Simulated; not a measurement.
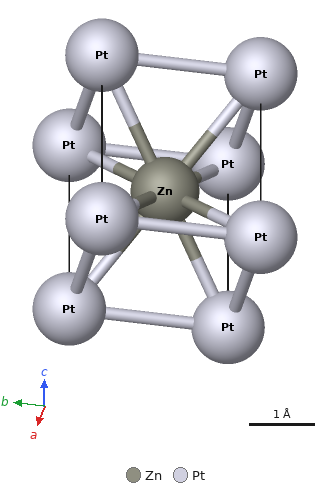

Figure 1. The structure (ball-and-stick view of the cell of the calculation, seen at an oblique angle).

**Band-structure calculation, with input and output: ZnPt**

System: ZnPt (P4/mmm, 2 atoms in the cell).
Method: DFT, PBEsol, PAW with the program's default frozen-core files, scalar-relativistic, no spin polarisation.

The structure derives from a Materials Project entry. Its volume is 0.70 times that of the source entry. It belongs to a series of runs on one base structure; here: volume scaled by 0.7, PAW files.

### What the program printed
```
Engine: dft, aarch64-unknown-linux-gnu
Pseudopotentials: kind: paw
Pseudopotential: Zn, paw, valence charge 12, recommended cutoff 420 eV (normal), Zn.paw
Pseudopotential: Pt, paw, valence charge 18, recommended cutoff 420 eV (normal), Pt.paw
Functional definition: PBEsol
  exchange = pbesol_x
  correlation = pbesol_c
Crystal: 2 atoms, lattice volume = 19.881 Å³
Basis set: ecut = 420 eV, 387 PW (Γ), exchange–correlation on 36×36×48 points (8 copies of the dense FFT grid, shifted against one another)
Bands: 19, of which v1, the nominal top of the filled ones, is band 15 counted from 1 (14 counted from 0)
Symmetry: 16 space group operations
Space group: P4/mmm (ITA 123), of the structure as read, at distance tolerance 2.7e-5 Å
k-points: 168 of 1690
Non-local potential: Zn, projectors of the file, l = 0: 2, l = 1: 2, l = 2: 3, l = 3: 1
Non-local potential: Pt, projectors of the file, l = 0: 3, l = 1: 2, l = 2: 2, l = 3: 1
PAW form: soft (Blöchl's): semilocal exchange-correlation on the pseudo side does not see the compensation charge
PAW frozen core: Zn, regenerated for the run's functional, and the local potential with it (the file was generated under x = pbe(κ = 0.804, μ = 0.2195149727645171), c = pbe(β = 0.06672455060314922))
PAW frozen core: Pt, regenerated for the run's functional, and the local potential with it (the file was generated under x = pbe(κ = 0.804, μ = 0.2195149727645171), c = pbe(β = 0.06672455060314922))
PAW one-centre angular grid: Zn, 590 points (default); XC on 64 Gauss nodes
PAW one-centre angular grid: Pt, 590 points (default); XC on 64 Gauss nodes
Initial density: superposition of atomic densities (neutral atoms: chi_scale 0, normalization atom), corrected by the library's trained network
Initial wavefunctions: pseudopotential atomic-orbital guess
Functional: x = pbesol(κ = 0.804, μ = 0.12345679012345678), c = pbesol(β = 0.046)
SCF iter   1: F=—  HF=-15662.952923 eV  |F-HF|=—  |Δ(HF+E_count)|=         —  Δρ=7.55e-3  dr2=7.42e-3  ethr=1.77e-3  ⟨swp⟩=5.5  Hψ=14707  notcnv=0
preconditioner: auto → none  [insulator: Δε(μ)=0.123 eV  Ē_g=15.469 eV  σ=0.050 eV  W_gap=0.53  n_scr=6 (ndim 8)  ℏωp=39.1 eV  f_vac=0.000  D(μ)=0.32/eV (n_scr^D=0)  ε∞_Penn≈7.4]
SCF iter   2: F=—  HF=-15662.948406 eV  |F-HF|=—  |Δ(HF+E_count)|=   4.52e-3  Δρ=2.66e-3  dr2=5.85e-4  ethr=2.47e-5  ⟨swp⟩=2.1  Hψ=7049  notcnv=0  defer=10
SCF iter   3: F=—  HF=-15662.947932 eV  |F-HF|=—  |Δ(HF+E_count)|=   4.74e-4  Δρ=1.06e-3  dr2=6.41e-5  ethr=1.95e-6  ⟨swp⟩=2.0  Hψ=4932  notcnv=0  defer=10
SCF iter   4: F=—  HF=-15662.947801 eV  |F-HF|=—  |Δ(HF+E_count)|=   1.30e-4  Δρ=5.50e-4  dr2=3.79e-5  ethr=2.14e-7  ⟨swp⟩=2.0  Hψ=5092  notcnv=0  defer=10
SCF iter   5: F=—  HF=-15662.947782 eV  |F-HF|=—  |Δ(HF+E_count)|=   1.93e-5  Δρ=1.36e-4  dr2=1.00e-6  ethr=1.26e-7  ⟨swp⟩=2.0  Hψ=4830  notcnv=0  defer=10
SCF iter   6: F=-15662.947780 eV  HF=-15662.947780 eV  |F-HF|=5.48e-8  |Δ(HF+E_count)|=   1.90e-6  Δρ=3.15e-5  dr2=5.33e-8  ethr=3.33e-10  ⟨swp⟩=3.3  Hψ=13862  notcnv=0
SCF 1 converged in 6 iterations: F = -15662.947780 eV  dr2 = 5.33e-8
  greatest PAW one-centre occupation: 1.000 electrons in one spin orbital (limit 2), on the Pt atom at site 1 (counted from 0), in its partial waves of l = 0
```

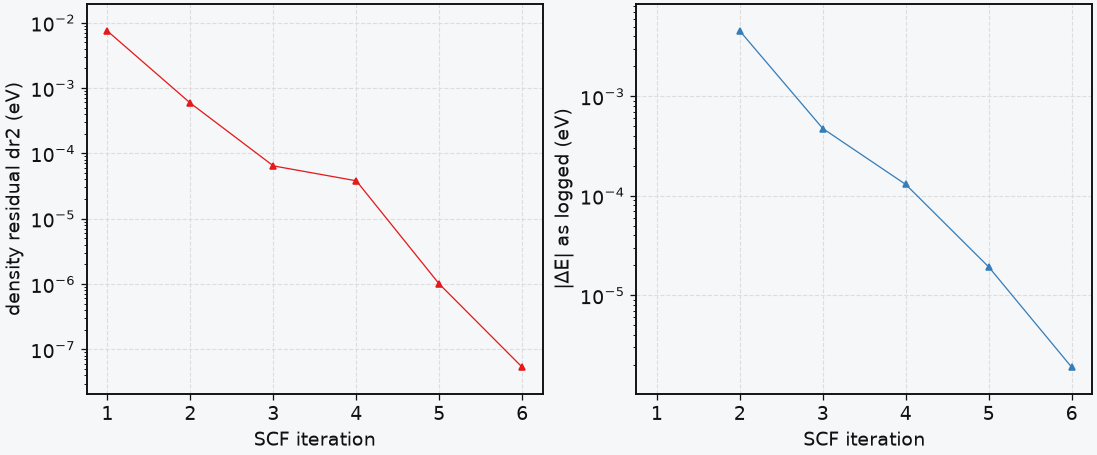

Figure 2. Convergence of the self-consistent field: density residual dr2 and size of the energy change against the SCF iteration. The residual falls at every step.

```
NSCF: frozen V_eff on 49 k-points
SCF converged after 6 iterations
Free energy (F): -15662.947780 eV
Harris-Foulkes:  -15662.947780 eV  (|F-HF|=5.48e-8)
Internal energy: -15662.945084 eV  (E = F + TS)
E sigma→0 (E₀):  -15662.946432 eV
Entropy (-TS):   -0.002696 eV (-1.348 meV/atom)
Fermi energy:    28.556964 eV
--- Per-component energies (eV) ---
  E_band       = 175.918645
  E_kinetic    = 796.758433
  E_local      = -2255.530686  (includes V_loc(G=0)·N_el)
  E_nonlocal   = 818.795659
  E_hartree    = 935.102436
  E_xc         = -408.208630
  E_vxc        = -370.853727  (∫ρ·V_xc dr)
  E_paw        = -11105.750083  (= ΣΔE_a)
  E_vpaw       = -683.462935  (= ΣTr[D̂ρ^β])
  E_aug_tail   = -0.000167  (compensation charges beyond the density's cutoff)
  E_ewald      = -4445.196382
  E_core_change = 1.084336  (= ΣΔE_core)
  E_smearing   = -0.002696  (= −TS)
  E_closure    = 0.000000  (closes the sum)
  Σ components = -15662.947780   (vs F -15662.947780, Δ=0.00e0)
--- Forces (eV/Å), atoms counted from 1 ---
  atom   1  Zn     0.00000000    -0.00000000    -0.00000000
  atom   2  Pt    -0.00000000     0.00000000     0.00000000
  max |Σ_I F_I| component: 3.79e-29 eV/Å
--- Stress (GPa, compression-positive) ---
      166.431107      -0.000000      -0.000000
       -0.000000     166.431107      -0.000000
       -0.000000      -0.000000     157.128495
  P = ⅓ Tr σ = 163.3302 GPa (1633.302 kbar)
--- Band table (eV; the first three rows and the last of 168) ---
  k-point 0: bands = ["-71.1175", "-25.4564", "-25.1694", "-25.1694", "13.8934", "17.4208", "17.7277", "19.7439", "19.7439", "20.3963", "21.5845", "22.9302", "26.5173", "26.5173", "27.3199", "30.6175", "38.0239", "38.0239", "41.8578"]
  k-point 1: bands = ["-71.1172", "-25.4655", "-25.1691", "-25.1691", "14.0984", "17.5101", "17.8030", "19.7753", "19.7753", "20.4090", "21.4848", "22.8473", "26.3004", "26.3004", "27.2983", "29.9431", "38.4828", "38.4828", "42.7010"]
  k-point 2: bands = ["-71.1166", "-25.4893", "-25.1681", "-25.1681", "14.6903", "17.7492", "18.0219", "19.8633", "19.8633", "20.4425", "21.2020", "22.5776", "25.7697", "25.7697", "27.2414", "28.4533", "39.7336", "39.7336", "43.2023"]
  k-point 167: bands = ["-71.0321", "-25.7725", "-25.7718", "-25.3947", "18.8992", "19.0038", "19.4052", "19.4420", "19.9267", "19.9551", "20.5089", "21.1086", "26.6351", "28.9869", "32.3323", "34.1833", "34.2883", "35.3329", "37.8147"]
--- Löwdin populations: 2 sites ---
  site symbol       q [e]
     0     Zn     11.0177
     1     Pt     18.4633
  spilling = 0.017297 (of n_electrons = 30.000000)
```

### File populations.tsv
```
# site	symbol	l	j	q
# orbitals = lowdin
# n_electrons = 30.000000
# spilling = 0.017297
0	Zn	0_4S	-	1.076419
0	Zn	2_3D	-	9.941330
1	Pt	0_5S	-	1.973548
1	Pt	0_6S	-	1.149809
1	Pt	1_5P	-	5.996452
1	Pt	2_5D	-	9.343533
```

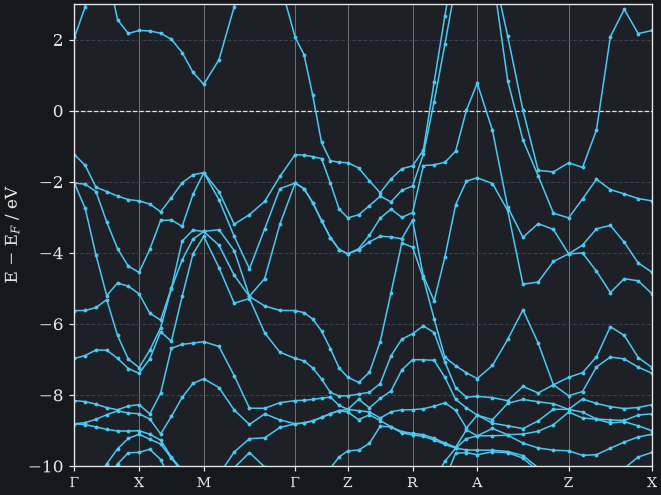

Figure 3. Band structure along Γ–X–M–Γ–Z–R–A–Z–X, with energies from the Fermi level. Bands cross the Fermi level: a metal at this level of theory.

The run was set up as follows.

### Input file
```yaml
crystal:
  lattice:
    - [2.5312926353, 0.0, 0.0]
    - [0.0, 2.5312926353, 0.0]
    - [0.0, 0.0, 3.1028381413]
  atoms:
    - { symbol: Zn, position: [0.5, 0.5, 0.5] }
    - { symbol: Pt, position: [0.0, 0.0, 0.0] }
kpoints:
  mp_grid: { grid: [13, 13, 10] }
  band_path:
    path:
      - [0.0, 0.0, 0.0]
      - [0.0, 0.5, 0.0]
      - [0.5, 0.5, 0.0]
      - [0.0, 0.0, 0.0]
      - [0.0, 0.0, 0.5]
      - [0.0, 0.5, 0.5]
      - [0.5, 0.5, 0.5]
      - [0.0, 0.0, 0.5]
      - [0.0, 0.5, 0.0]
    npoints: 6
scf:
  occupations: { method: fermi_dirac, width: 0.05 }
hamiltonian:
  xc: pbesol
  pseudopotentials: { kind: paw }
output:
  forces: true
  stress: true
  eigenvalues: true
  populations: true
```

Launched with:
```bash
dft run input.yaml --threads 1 --pin off --max-ram 2048MiB --backend cpu --events-out ev --progress --plain --runs-dir out
```

### Summary

```csv
quantity,value
outcome,converged
space group (tolerance 0.01 Å),P4/mmm (123)
electrons treated,30
free energy,−15662.9478 eV
Fermi energy,28.557 eV
pressure,163.33 GPa
electronic character,metal
largest force (length of the vector),under 0.001 eV/Å
hardware,"1 thread of Arm Neoverse V2, 24 GiB of memory available, shared host"
wall time,4.2 s
peak memory,0.34 GiB
```

### Remarks

Spin–orbit coupling is left out, which matters for Pt. The cell is under a pressure of 163 GPa at this level, so it is not at its volume of zero pressure.
